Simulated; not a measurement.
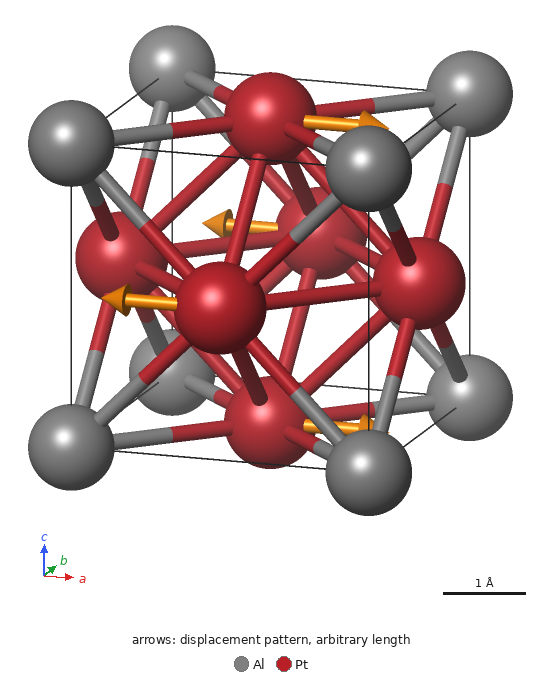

One vibrational mode of crystalline AlPt3 at the zone centre. Displacements are drawn as orange arrows; their common scale and sign are arbitrary. The picture is a ball-and-stick view of the cell of the calculation, seen slightly off an axis.

Level of theory: DFT PBEsol, scalar-relativistic, plane waves, PAW. (plane-wave cutoff 420 eV; k-point mesh 12 × 12 × 12; occupations fermi dirac; smearing width 0.15 eV; no spin polarisation)

The frequencies depend somewhat on the k-mesh and the smearing.

Describe the mode and give its frequency.

This is the T₂u mode (triply degenerate; one member of the set is drawn) at 12.8 meV, the lowest optical level, silent by symmetry (neither infrared- nor Raman-active). The Al atoms stay at rest; atoms of one kind move against one another, with no net shift of their sublattice.

The PBEsol phonon run behind this took 5.9 min of wall time on one thread (processor not recorded). The program was a development build.
